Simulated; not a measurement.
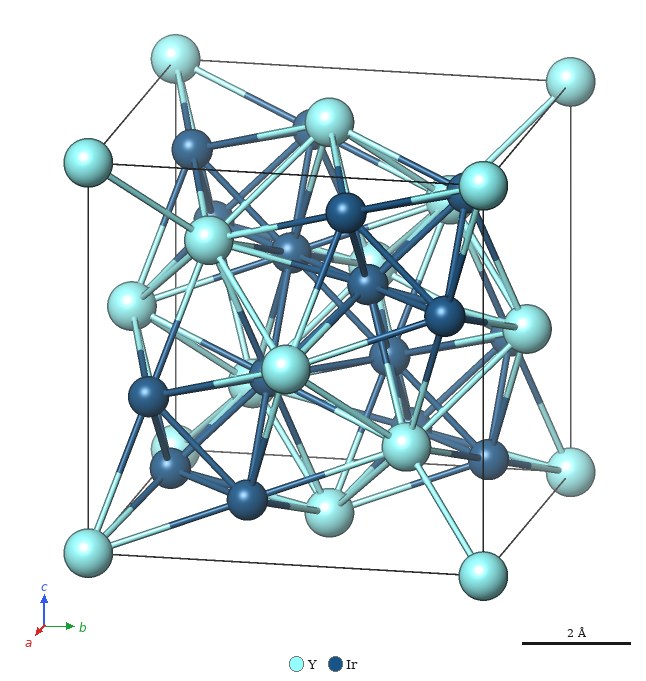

Drawn in the ball-and-stick manner and seen slightly off an axis. The conventional unit cell is drawn as a box. Cell: a = 7.54 Å, b = 7.54 Å, c = 7.54 Å, α = 90.00°, β = 90.00°, γ = 90.00°.

The structure was taken from a structure as deposited in the Crystallography Open Database. Earlier steps of the study, as a rule a relaxation of our own, may have changed the cell and positions, so they can lie some per cent off the listed ones. It was run through an electronic-structure code as a DFT input.

What structure is drawn here?

Answer. Composition: YIr2. Space group Fd-3m (No. 227), lattice face-centred cubic. The arrangement is known as cubic Laves phase (C15, MgCu₂ type). Cell content 8 Y, 16 Ir; Z = 8. The neighbours of Y are twelve Ir and four Y (about 3.1 Å to Ir, 3.3 Å to Y). Ir bonds to six Y and six Ir (about 3.1 Å to Y, 2.7 Å to Ir). The bonds build a three-dimensional framework.

Calculation details: unnamed code, DFT r2SCAN, scalar-relativistic, plane waves, PAW; plane waves up to 500 eV, k-points about 0.18 Å⁻¹ apart, Gaussian smearing of 0.1 eV, no spin polarisation.

Does it come out as a metal, or with a gap?

Answer. No gap: in this calculation bands cross the Fermi level.

What charge does Bader's analysis assign to each element?

Answer. Y +1.73 e; Ir -0.87 e.

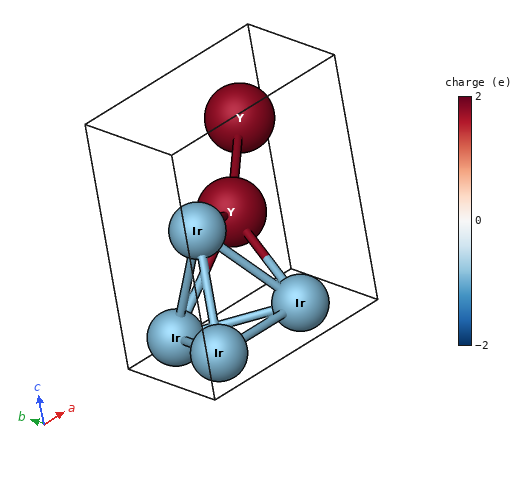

The atoms coloured by those charges. The run's cell of 6 atoms is drawn, so axes and origin can differ from the first picture.

Does the calculation find this structure at rest?

Answer. Yes. All forces vanish to within 0.01 eV/Å. The pressure is 0.0 GPa, close to zero.

Cost: the r2SCAN single point behind this (6 atoms in its input) took 1.7 min (wall time) on one thread of Arm Neoverse V1, with a peak memory of 0.8 GiB. Command: `dft run input.yaml --threads 1 --pin off --max-ram 2560MiB --backend cpu --events-out ev --progress --plain --runs-dir out`. The host was shared, and the program was a development build.
